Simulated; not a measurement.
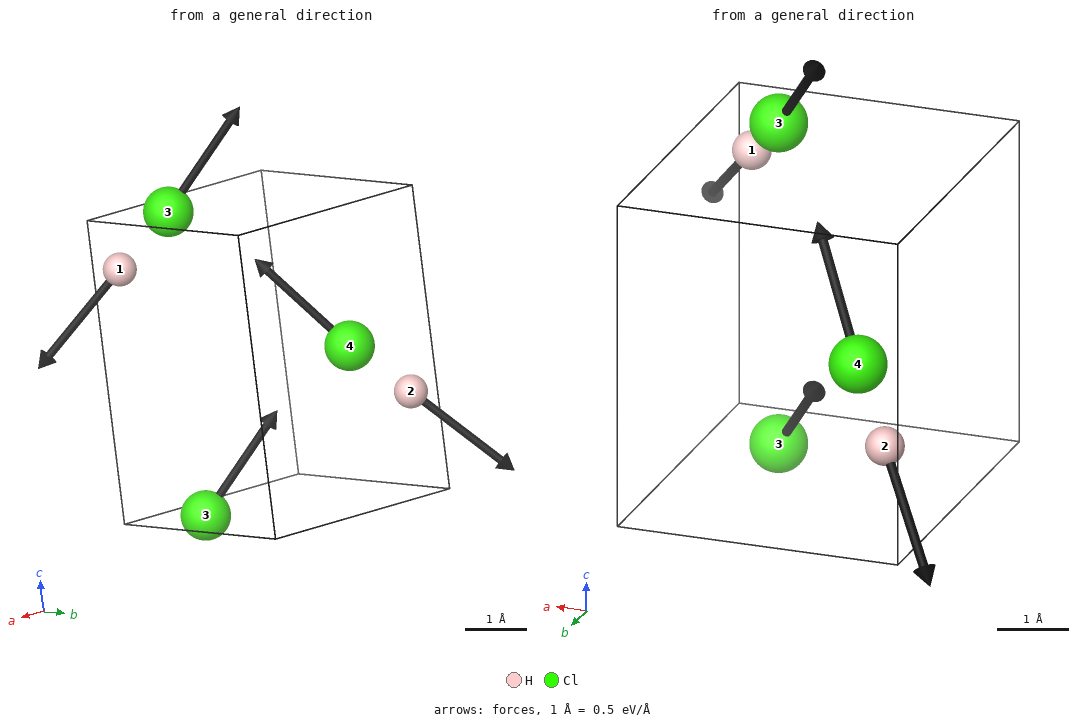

We look at a spheres-only model of the crystal from two general directions. The frame is the simulation cell; atoms at its boundary are shown with their periodic copies. The arrows are the computed forces on the atoms.

System: HCl. Results below were computed with DFT PBE+D3(BJ), scalar-relativistic, plane waves, PAW; the settings were plane-wave cutoff 420 eV, 6×6×4 k-points, Gaussian smearing of 0.05 eV, no spin polarisation.

Are the forces small enough to call this converged?

No. The atoms still feel forces of up to about 0.96 eV/Å, far above a usual threshold of 0.01 to 0.03 eV/Å.

Average the force magnitudes by element.

Mean magnitudes: about H 0.96 eV/Å, Cl 0.88 eV/Å.

The initial geometry was a structure as deposited in the Crystallography Open Database. The cell was then strained or its atoms displaced on purpose. It was run through an electronic-structure code as a DFT input.

The PBE+D3(BJ) single point behind this (4 atoms in its input) needed 3.7 s (wall time) on one thread (processor not recorded). The program was a development build.
